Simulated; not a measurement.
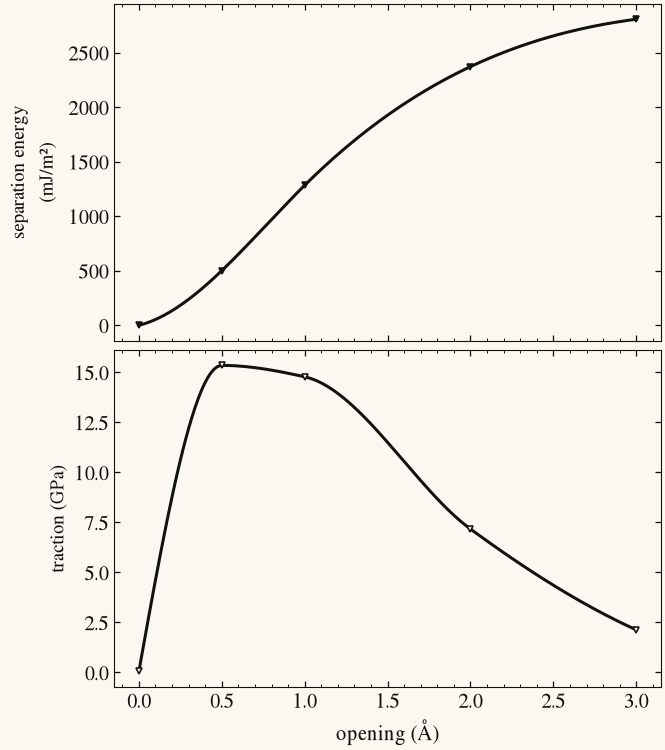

The picture above shows the separation energy and traction against opening for ZnS, space group P6_3mc (No. 186).

Starting cell:
```
CELL_PARAMETERS angstrom
-1.90336 -3.29672 6.24574
1.90336 -3.29672 0.00000
9.51680 3.29672 6.24574
ATOMIC_POSITIONS crystal
Zn 0.67071 0.99731 0.27083
Zn 0.92071 0.49731 0.02083
Zn 0.42071 0.49731 0.52083
Zn 0.17071 0.99731 0.77083
Zn 0.96237 0.24731 0.47916
Zn 0.21237 0.74731 0.22916
Zn 0.71237 0.74731 0.72916
Zn 0.46237 0.24731 0.97916
S 0.95138 0.81019 0.36439
S 0.20138 0.31019 0.11439
S 0.70138 0.31019 0.61439
S 0.45138 0.81019 0.86439
S 0.24304 0.06019 0.57272
S 0.49304 0.56019 0.32272
S 0.99304 0.56019 0.82272
S 0.74304 0.06019 0.07272
```

How it was computed, with an electronic-structure code: rigid opening of a crystal across a plane by lengthening cell vector c along the normal, one cut a cell, unrelaxed, by plane-wave density functional theory with PAW datasets, free energies less that of the undisturbed cell; scalar-relativistic. Level: r2SCAN, no spin polarisation.

```tsv
setting	value
wave cutoff	500 eV
k mesh	3×6×2
occupations	Gaussian
smearing width	0.05 eV
k shift	(0, 0, 0) (mesh steps)
start	relaxed
height of the cut	0 (fraction of cell vector c)
```

How does the separation energy vary with opening?

It rises from 0.0 mJ/m² at opening 0.0 Å to 2807.2 mJ/m² at 3.0 Å.

Read off the course of the traction.

It goes from 0.05 GPa at opening 0.0 Å to 2.13 GPa at 3.0 Å, not monotonically, with a high of 15.35 GPa at 0.5 Å.

Keep in mind: gap closes along the scan on a mesh chosen for the insulator; odd k mesh can miss points on the zone edge.

Time and hardware: 5 of the runs behind this (r2SCAN single point; inputs of 16 atoms) needed 68 s to 2.7 min of wall time each (median 94 s), on 2 threads of Arm Neoverse V2. Launch command: `dft run input.yaml --threads 2 --pin off --max-ram 5120MiB --backend cpu --events-out ev --progress --plain --runs-dir out`. The hosts were shared, so the times are rough. The program was a development build.
